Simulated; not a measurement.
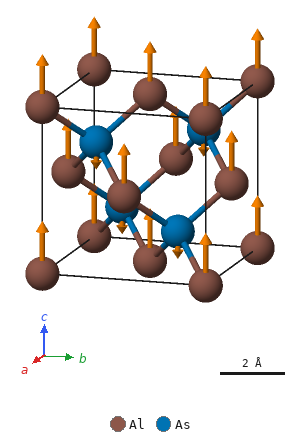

The lowest optical mode of solid AlAs relaxed at 20 GPa, space group F-43m (No. 216), at the zone centre. Displacements are drawn as orange arrows; their common scale and sign are arbitrary. The picture is a ball-and-stick view of the conventional cell (4 times the calculation's cell), seen slightly off an axis. Lengths and directions refer to the drawn axes.

These are results of DFT PBE, scalar-relativistic, plane waves, PAW, not measurements. Set-up: plane-wave cutoff 420 eV; k-point mesh 10 × 10 × 10; occupations fixed; target pressure 20 GPa; no spin polarisation.

Frequencies are those without the non-analytic (LO–TO) term.

**Is the structure stable against all modes at this point?**

Yes: this softest mode has a real frequency, and so have all others here. That speaks for this wave vector alone: the rest of the zone isn't judged here. This is the T₂ mode (triply degenerate; one member of the set is drawn) at 431 cm⁻¹, the only optical level, infrared- and Raman-active by symmetry. The Al sublattice moves against the As sublattice, along c; the kinetic energy is shared as Al 74 %, As 26 %. Its infrared intensity is 14 (D/Å)²/amu for the set. The value is the transverse one; the longitudinal partner lies at 465 cm⁻¹.

Run time: a run of the PBE phonon calculation behind this took 33 s on one thread of AMD EPYC 9R45 (Zen 5), with a peak memory of 0.66 GiB. The command was `dft run input.yaml --threads 1 --pin off --max-ram 3072MiB --backend cpu --events-out ev --progress --plain --runs-dir out`. The host was shared with other jobs. The program was a development build.
